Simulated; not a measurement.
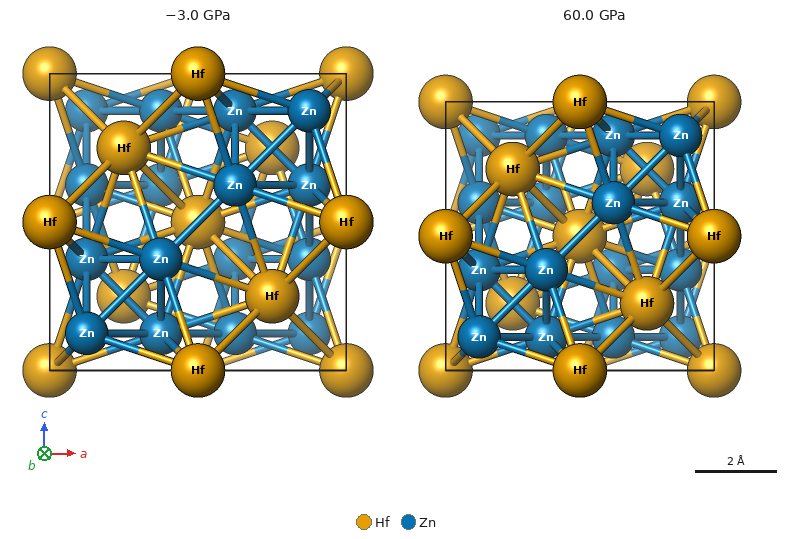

Solid HfZn₂ (set up in Fd-3m), relaxed (cell and atoms) at several target pressures. The picture shows the first and the last member. Style: ball-and-stick. Shown: the conventional cell (4 times the calculation's cell), along the b axis. Lengths and directions refer to the drawn axes.

Computed with an electronic-structure code: DFT r2SCAN, scalar-relativistic, plane waves, PAW. Settings: plane-wave cutoff 500 eV; k-point mesh 8 × 8 × 8 at −3.0 to 15.0, 10 × 10 × 10 at 30.0 and 60.0 GPa; occupations gaussian; smearing width 0.1 eV; no spin polarisation; cell and atoms relaxed; force threshold 0.008 eV/Å.

```tsv
pressure (GPa)	volume (Å³/atom)	a (Å)
−3.0	16.508	7.345
0.0	16.097	7.283
3.0	15.723	7.226
8.0	15.190	7.144
15.0	14.571	7.045
30.0	?	?
60.0	12.225	6.645
```

> Estimate the missing row from the others, and compare with the calculation.

Murnaghan's form V = V₀(1 + B′P/B₀)^(−1/B′), with V₀ = 16.097 Å³ from the row at zero pressure, fits the other rows with B₀ = 124 GPa and B′ = 3.79 (largest miss 0.006 Å³). At 30.0 GPa it gives 16.097 × (1 + 3.79 × 30.0/124)^(−1/3.79) = 13.557 Å³ per atom. The calculation gives 13.560 Å³/atom (a = 6.878 Å). The estimate is 0.003 Å³/atom too low. From the first member to the last: Hf–Hf 3.180 → 2.877 Å, Hf–Zn 3.045 → 2.755 Å, Zn–Zn 2.597 → 2.349 Å.

The whole series:

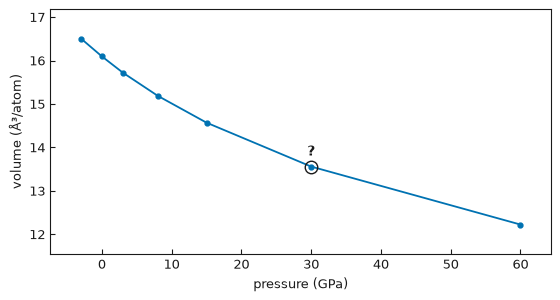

Each member starts from this one structure; whether another phase lies lower wasn't checked.

Run times: 7 of the runs behind this (inputs of 6 atoms) took 61 s to 3 min of wall time each (median 91 s), on one thread of Arm Neoverse V1 or Intel Xeon Platinum 8488C (Sapphire Rapids). Among them: r2SCAN cell relaxation, 61 s. Launch command: `dft run input.yaml --threads 1 --pin off --max-ram 2560MiB --backend cpu --events-out ev --progress --plain --runs-dir out`. The hosts were shared with other jobs. The program was a development build.
